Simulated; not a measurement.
**Geometry relaxation of MoS2 (part 2 of 2)**

The same run, continued: MoS2 (slab, 15 atoms in the cell); DFT PBEsol, scalar-relativistic, plane waves, PAW, no spin polarisation; cutoff 420 eV, 9×9×1 k-mesh, Gaussian smearing of 0.05 eV. The structure derives from an entry of the Crystallography Open Database. It belongs to a series of runs on one base structure; here: (0 0 1) slab, atoms relaxed.

Geometry of the input (Å; fractional positions):
```
3.1414  0.0000  0.0000
-1.5707  2.7206  0.0000
0.0000  0.0000  43.2758
S  0.3333  0.6667  0.1733
Mo 0.6667  0.3333  0.2093
S  0.3333  0.6667  0.2454
S  0.6667  0.3333  0.3186
Mo 0.3333  0.6667  0.3547
S  0.6667  0.3333  0.3907
S  0.3333  0.6667  0.4640
Mo 0.6667  0.3333  0.5000
S  0.3333  0.6667  0.5360
S  0.6667  0.3333  0.6093
Mo 0.3333  0.6667  0.6453
S  0.6667  0.3333  0.6814
S  0.3333  0.6667  0.7546
Mo 0.6667  0.3333  0.7907
S  0.3333  0.6667  0.8267
```

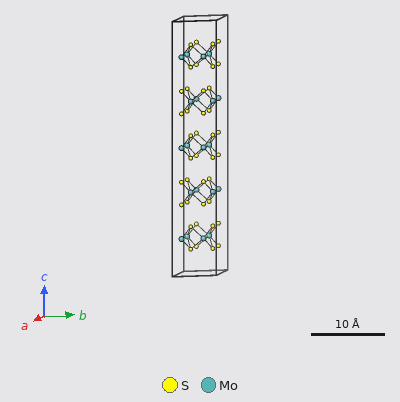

**Figure 1.** The geometry at step 1 of the log (ball-and-stick view of the 2 × 2 repeat of the cell, with the vacuum cut short, seen slightly off an axis).

The program's output, continued
```
SCF iter   1: F=—  HF=-33350.823858 eV  |F-HF|=—  |Δ(HF+E_count)|=         —  Δρ=1.57e-4  dr2=6.75e-5  ethr=5.02e-8  p=0.000 e·Å  D=5.76e-8 V/Å  ΔV_dip=-0.00 eV  dr2_dipole=2.83e-12  V_vac-E_F(+/−)=4.85/4.85 eV  ⟨swp⟩=2.7  Hψ=2989  notcnv=0
efield: sawtooth ramp at fractional position 0.9800 (handed on by an earlier solve), width 0.0400; the density the first Hamiltonian is built on has a dipole p = 0.000 e·Å; the dipole correction subtracts the counter field D = 5.76e-8 V/Å, which shifts the + side's vacuum level by -0.00 eV against the − side's; the planar-averaged density in the ramp window peaks in size at 6.8e-6 e/Å³
preconditioner: auto → Resta (q_TF=auto, 2.292 Å⁻¹)  ε∞=6.4  [insulator: Δε(μ)=1.146 eV  Ē_g=7.851 eV  σ=0.050 eV  W_gap=1.00  n_scr=30 (ndim 8)  ℏωp=18.3 eV  f_vac=0.279  D(μ)=0.00/eV (n_scr^D=0)  ε∞_Penn≈6.4  vacuum switching on, ρ_ref=4.5e-3 e/Å³]
SCF iter   2: F=—  HF=-33350.823844 eV  |F-HF|=—  |Δ(HF+E_count)|=   1.49e-5  Δρ=8.18e-5  dr2=1.61e-5  ethr=5.02e-8  p=-0.000 e·Å  D=-6.56e-8 V/Å  ΔV_dip=0.00 eV  dr2_dipole=1.84e-12  V_vac-E_F(+/−)=4.85/4.85 eV  ⟨swp⟩=2.1  Hψ=1090  notcnv=0
SCF iter   3: F=—  HF=-33350.823841 eV  |F-HF|=—  |Δ(HF+E_count)|=   3.02e-6  Δρ=3.29e-5  dr2=5.69e-6  ethr=1.24e-8  p=-0.000 e·Å  D=-2.33e-7 V/Å  ΔV_dip=0.00 eV  dr2_dipole=1.37e-13  V_vac-E_F(+/−)=4.85/4.85 eV  ⟨swp⟩=2.0  Hψ=1579  notcnv=0
SCF iter   4: F=—  HF=-33350.823840 eV  |F-HF|=—  |Δ(HF+E_count)|=   6.30e-7  Δρ=6.45e-6  dr2=2.69e-7  ethr=4.37e-9  p=-0.000 e·Å  D=-3.00e-7 V/Å  ΔV_dip=0.00 eV  dr2_dipole=7.08e-14  V_vac-E_F(+/−)=4.85/4.85 eV  ⟨swp⟩=2.0  Hψ=1215  notcnv=0
SCF iter   5: F=—  HF=-33350.823840 eV  |F-HF|=—  |Δ(HF+E_count)|=   2.22e-8  Δρ=3.27e-6  dr2=1.01e-7  ethr=7.69e-11  p=-0.000 e·Å  D=-3.30e-7 V/Å  ΔV_dip=0.00 eV  dr2_dipole=4.50e-12  V_vac-E_F(+/−)=4.85/4.85 eV  ⟨swp⟩=9.1  Hψ=4190  notcnv=0
SCF iter   6: F=-33350.823840 eV  HF=-33350.823840 eV  |F-HF|=4.62e-9  |Δ(HF+E_count)|=   8.51e-9  Δρ=1.03e-6  dr2=9.42e-9  ethr=7.69e-11  p=-0.000 e·Å  D=-1.59e-7 V/Å  ΔV_dip=0.00 eV  dr2_dipole=2.50e-13  V_vac-E_F(+/−)=4.85/4.85 eV  ⟨swp⟩=4.0  Hψ=2748  notcnv=0
SCF 2 converged in 6 iterations: F = -33350.823840 eV  dr2 = 9.42e-9
  greatest PAW one-centre occupation: 0.999 electrons in one spin orbital (limit 2), on the Mo atom at site 13 (counted from 0), in its partial waves of l = 0
relax step   2: F+E_penalty+E_count = -33350.82383984 eV  Δ(F+E_penalty+E_count) = -2.521e-5 eV  max|allowed force component| = 5.641e-3 eV/Å  Δτ_max = 0.0022 Å  (6 SCF iters, accepted)
SCF converged after 6 iterations
Free energy (F): -33350.823840 eV
Harris-Foulkes:  -33350.823840 eV  (|F-HF|=4.62e-9)
Internal energy: -33350.823840 eV  (E = F + TS)
E sigma→0 (E₀):  -33350.823840 eV
Fermi energy:    6.803499 eV
Dipole field:    D = 0.000000 V/Å  (p = 0.000001 e·Å, saw-weighted, corrected)
Work function:   Φ+ = 4.8462 eV   Φ− = 4.8462 eV
Levels:          The Fermi level and band energies are counted from a zero that moves with the ramp; work functions are not
--- Per-component energies (eV) ---
  E_band       = -1370.743960
  E_kinetic    = 3283.304098
  E_local      = -112921.582490  (includes V_loc(G=0)·N_el)
  E_nonlocal   = 1007.128174
  E_hartree    = 55028.879948
  E_xc         = -1878.991809
  E_vxc        = -2023.641656  (∫ρ·V_xc dr)
  E_paw        = -21559.586071  (= ΣΔE_a)
  E_vpaw       = -773.706773  (= ΣTr[D̂ρ^β])
  E_aug_tail   = 0.000151  (compensation charges beyond the density's cutoff)
  E_efield     = 0.000000  (sawtooth field / dipole correction)
  E_vefield    = 0.000000  (∫n·V_field dr)
  E_ewald      = 43688.358170
  E_core_change = 1.665990  (= ΣΔE_core)
  E_smearing   = -0.000000  (= −TS)
  E_closure    = 0.000000  (closes the sum)
  Σ components = -33350.823840   (vs F -33350.823840, Δ=0.00e0)
--- Forces (eV/Å), atoms counted from 1 ---
  atom   1  S     -0.00000000    -0.00000000    -0.00564089
  atom   2  Mo     0.00000000    -0.00000000     0.00342308
  atom   3  S     -0.00000000    -0.00000000     0.00204225
  atom   4  S      0.00000000     0.00000000    -0.00012637
  atom   5  Mo     0.00000000     0.00000000     0.00017162
  atom   6  S      0.00000000     0.00000000     0.00021614
  atom   7  S     -0.00000000    -0.00000000    -0.00046316
  atom   8  Mo     0.00000000    -0.00000000     0.00000087
  atom   9  S     -0.00000000    -0.00000000     0.00046312
  atom  10  S      0.00000000     0.00000000    -0.00021897
  atom  11  Mo     0.00000000     0.00000000    -0.00017219
  atom  12  S      0.00000000     0.00000000     0.00012744
  atom  13  S     -0.00000000    -0.00000000    -0.00204304
  atom  14  Mo    -0.00000000    -0.00000000    -0.00342018
  atom  15  S     -0.00000000    -0.00000000     0.00564071
  max |Σ_I F_I| component: 4.32e-7 eV/Å
--- Band table (eV; the first three rows and the last of 12) ---
  k-point 0: bands = ["-55.0251", "-55.0250", "-55.0250", "-55.0233", "-55.0233", "-29.2318", "-29.2317", "-29.2317", "-29.2302", "-29.2302", "-28.9671", "-28.9671", "-28.9670", "-28.9670", "-28.9670", "-28.9670", "-28.9653", "-28.9653", "-28.9653", "-28.9653", "-8.6529", "-8.6168", "-8.5651", "-8.5120", "-8.4736", "-7.3519", "-7.2803", "-7.1893", "-7.1059", "-7.0500", "-0.5057", "-0.3612", "-0.1513", "0.0738", "0.2473", "3.0039", "3.0545", "3.0545", "3.0563", "3.0563", "3.0585", "3.0585", "3.0606", "3.0606", "3.0619", "3.0619", "3.3153", "3.7479", "4.2016", "4.2016", "4.2079", "4.2079", "4.2162", "4.2162", "4.2240", "4.2240", "4.2291", "4.2291", "4.2298", "4.6956", "5.2658", "5.6027", "5.8989", "6.1103", "6.2332", "8.5524", "8.5524", "8.5558", "8.5558", "8.5620", "8.5620", "8.5695", "8.5695", "8.5722", "8.5722", "8.7809", "8.7809", "8.8092", "8.8092", "8.8433"]
  k-point 1: bands = ["-55.0199", "-55.0197", "-55.0197", "-55.0180", "-55.0180", "-29.2215", "-29.2214", "-29.2214", "-29.2199", "-29.2199", "-29.0191", "-29.0190", "-29.0190", "-29.0173", "-29.0173", "-28.9789", "-28.9787", "-28.9787", "-28.9770", "-28.9770", "-8.4592", "-8.4235", "-8.3725", "-8.3198", "-8.2816", "-7.2643", "-7.1960", "-7.1097", "-7.0312", "-6.9788", "-0.2911", "-0.1506", "0.0557", "0.2798", "0.4551", "2.6121", "2.6437", "2.6499", "2.6505", "2.6624", "2.6659", "2.8622", "3.1326", "3.2523", "3.2554", "3.2593", "3.2632", "3.2657", "3.3467", "3.4648", "3.9069", "3.9145", "3.9243", "3.9336", "3.9396", "4.3563", "4.4106", "4.5280", "4.7342", "5.0203", "5.2675", "5.5475", "5.7439", "5.8710", "5.9392", "8.3088", "8.3251", "8.3368", "8.3394", "8.3657", "8.3658", "8.4399", "8.4671", "8.5053", "8.5359", "8.5542", "8.5816", "8.6207", "8.6612", "8.6906"]
  k-point 2: bands = ["-55.0065", "-55.0064", "-55.0064", "-55.0047", "-55.0047", "-29.1953", "-29.1952", "-29.1952", "-29.1937", "-29.1937", "-29.1490", "-29.1489", "-29.1488", "-29.1472", "-29.1472", "-29.0085", "-29.0084", "-29.0084", "-29.0067", "-29.0067", "-7.9290", "-7.8958", "-7.8478", "-7.7976", "-7.7609", "-7.0252", "-6.9663", "-6.8940", "-6.8296", "-6.7873", "0.1612", "0.2778", "0.4511", "0.6420", "0.7920", "1.8520", "1.8569", "1.8732", "1.8761", "1.9843", "2.0065", "2.1529", "2.2958", "2.3974", "2.4505", "3.3114", "3.3203", "3.3323", "3.3440", "3.3521", "3.7667", "3.7745", "3.7845", "3.7935", "3.7993", "4.1815", "4.2694", "4.4155", "4.6008", "4.7812", "4.9913", "5.0671", "5.1125", "5.1300", "5.1340", "7.6454", "7.7562", "7.9153", "8.0925", "8.1510", "8.1826", "8.2261", "8.2639", "8.2689", "8.2985", "8.4235", "8.5608", "8.6811", "8.7768", "8.8389"]
  k-point 11: bands = ["-54.9742", "-54.9741", "-54.9741", "-54.9724", "-54.9724", "-29.2927", "-29.2925", "-29.2925", "-29.2909", "-29.2909", "-29.2427", "-29.2426", "-29.2426", "-29.2409", "-29.2409", "-29.1320", "-29.1319", "-29.1319", "-29.1304", "-29.1304", "-6.2423", "-6.2422", "-6.2422", "-6.2360", "-6.2360", "-6.2201", "-6.2200", "-6.2200", "-6.2104", "-6.2104", "0.0251", "0.0480", "0.0798", "0.1115", "0.1340", "0.9039", "0.9069", "0.9133", "0.9321", "0.9341", "1.3786", "1.4202", "1.4740", "1.5238", "1.5573", "1.9956", "2.0000", "2.0699", "2.0766", "2.1197", "2.6211", "2.6484", "2.7218", "2.7699", "2.8047", "3.4840", "3.5083", "3.5257", "3.5684", "3.5747", "5.6058", "5.6313", "5.6673", "5.7039", "5.7301", "7.4799", "7.4799", "7.4805", "7.4813", "7.4814", "8.3006", "8.4593", "8.6834", "8.9169", "9.0931", "9.3211", "9.3255", "9.3392", "9.3621", "9.3669"]
--- Relaxed structure (2 steps of the walk, 2 accepted, 0 SCFs on fresh bases) ---
  F+E_penalty+E_count = -33350.82383984 eV   max|allowed force component| = 5.641e-3 eV/Å
  atoms:
    - { symbol: S, position: [0.33333333333333326, 0.6666666666666666, 0.17335703487935764] }
    - { symbol: Mo, position: [0.6666666666666665, 0.33333333333333326, 0.20934831109220783] }
    - { symbol: S, position: [0.33333333333333326, 0.6666666666666666, 0.2453777674393094] }
    - { symbol: S, position: [0.6666666666666665, 0.33333333333333326, 0.318598775304412] }
    - { symbol: Mo, position: [0.33333333333333326, 0.6666666666666666, 0.3546248248013892] }
    - { symbol: S, position: [0.6666666666666665, 0.33333333333333326, 0.39065090506604616] }
    - { symbol: S, position: [0.33333333333333326, 0.6666666666666666, 0.4639741982314095] }
    - { symbol: Mo, position: [0.6666666666666665, 0.33333333333333326, 0.500000018255698] }
    - { symbol: S, position: [0.33333333333333326, 0.6666666666666666, 0.5360258392123736] }
    - { symbol: S, position: [0.6666666666666665, 0.33333333333333326, 0.6093492123482345] }
    - { symbol: Mo, position: [0.33333333333333326, 0.6666666666666666, 0.6453752887710623] }
    - { symbol: S, position: [0.6666666666666665, 0.33333333333333326, 0.6814013353491903] }
    - { symbol: S, position: [0.33333333333333326, 0.6666666666666666, 0.754622101659343] }
    - { symbol: Mo, position: [0.6666666666666665, 0.33333333333333326, 0.7906515554518987] }
    - { symbol: S, position: [0.33333333333333326, 0.6666666666666666, 0.8266428321380677] }
```

Trajectory as extended XYZ (Å, eV, eV/Å), 2 frames, from step=1 to step=2
```
15
Lattice="3.1414 0.0000 0.0000 -1.5707 2.7206 0.0000 0.0000 0.0000 43.2758" Properties=species:S:1:pos:R:3:forces:R:3 step=1 energy=-33350.82382
S     0.0000    1.8137    7.5000    0.0000   0.0000   0.0214
Mo    1.5707    0.9069    9.0591    0.0000   0.0000  -0.0223
S     0.0000    1.8137   10.6182    0.0000   0.0000   0.0013
S     1.5707    0.9069   13.7894    0.0000   0.0000   0.0004
Mo    0.0000    1.8137   15.3485    0.0000   0.0000  -0.0002
S     1.5707    0.9069   16.9076    0.0000   0.0000  -0.0007
S     0.0000    1.8137   20.0788    0.0000   0.0000   0.0007
Mo    1.5707    0.9069   21.6379    0.0000   0.0000   0.0000
S     0.0000    1.8137   23.1970    0.0000   0.0000  -0.0007
S     1.5707    0.9069   26.3682    0.0000   0.0000   0.0007
Mo    0.0000    1.8137   27.9273    0.0000   0.0000   0.0002
S     1.5707    0.9069   29.4864    0.0000   0.0000  -0.0004
S     0.0000    1.8137   32.6576    0.0000   0.0000  -0.0013
Mo    1.5707    0.9069   34.2167    0.0000   0.0000   0.0223
S     0.0000    1.8137   35.7758    0.0000   0.0000  -0.0214
15
Lattice="3.1414 0.0000 0.0000 -1.5707 2.7206 0.0000 0.0000 0.0000 43.2758" Properties=species:S:1:pos:R:3:forces:R:3 step=2 energy=-33350.82384
S     0.0000    1.8137    7.5022    0.0000   0.0000  -0.0056
Mo    1.5707    0.9069    9.0597    0.0000   0.0000   0.0034
S     0.0000    1.8137   10.6189    0.0000   0.0000   0.0020
S     1.5707    0.9069   13.7876    0.0000   0.0000  -0.0001
Mo    0.0000    1.8137   15.3467    0.0000   0.0000   0.0002
S     1.5707    0.9069   16.9057    0.0000   0.0000   0.0002
S     0.0000    1.8137   20.0789    0.0000   0.0000  -0.0005
Mo    1.5707    0.9069   21.6379    0.0000   0.0000   0.0000
S     0.0000    1.8137   23.1970    0.0000   0.0000   0.0005
S     1.5707    0.9069   26.3701    0.0000   0.0000  -0.0002
Mo    0.0000    1.8137   27.9292    0.0000   0.0000  -0.0002
S     1.5707    0.9069   29.4882    0.0000   0.0000   0.0001
S     0.0000    1.8137   32.6569    0.0000   0.0000  -0.0020
Mo    1.5707    0.9069   34.2161    0.0000   0.0000  -0.0034
S     0.0000    1.8137   35.7737    0.0000   0.0000   0.0056
```

Summary

| quantity | value |
| --- | --- |
| outcome | converged |
| electrons treated | 130 |
| free energy | −33350.8238 eV |
| vacuum level above the Fermi level, top face | 4.85 eV |
| vacuum level above the Fermi level, bottom face | 4.85 eV |
| Fermi energy | 6.803 eV |
| gap on the k-point mesh | 1.15 eV |
| final volume | 369.85 Å³ |
| vacuum level above the Fermi level (upper face) | 4.85 eV |
| largest force (length of the vector) at the end | 0.006 eV/Å |
| hardware | 2 threads of AMD EPYC (Zen 3), 144 GiB of memory available, shared host |
| wall time | 48 s (CPU time 93 s) |
| peak memory | 0.88 GiB |
